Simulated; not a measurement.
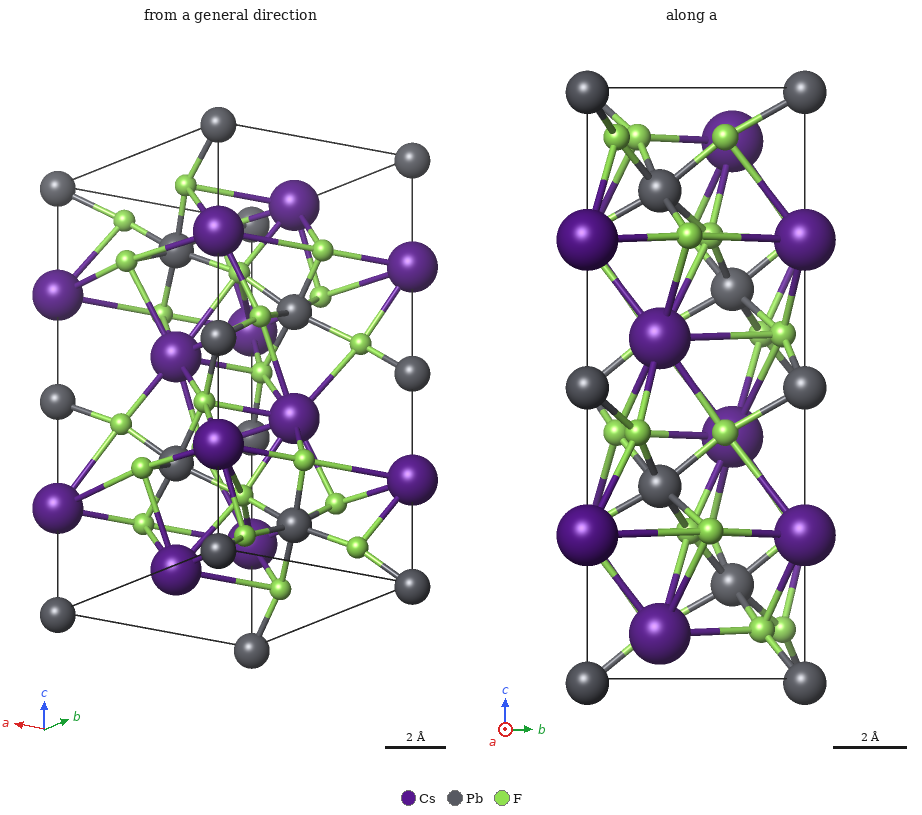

Ball-and-stick drawing of the structure, looking from a general direction and along the a axis. Thin lines show the conventional unit cell, with boundary atoms drawn in all their periodic places.

The bonds drawn are Cs–F up to 3.91 Å, F–Pb up to 2.64 Å (cut-off distances).

The composition is CsPbF3.

> What is the coordination of Pb?

Each Pb has six F in a distorted octahedral arrangement at about 2.4 to 2.5 Å.

> Describe the bonded network.

The bonds build a three-dimensional framework.

The model is a structure as deposited in the Crystallography Open Database, scaled to 104.0 % of the listed volume; its atoms and cell weren't optimised. A calculation with the program used it as input.

The run behind this (10 atoms in its input) took 2.6 min of wall time on one thread of Arm Neoverse V1, with a peak memory of 0.79 GiB. The host was shared, and the program was a development build.
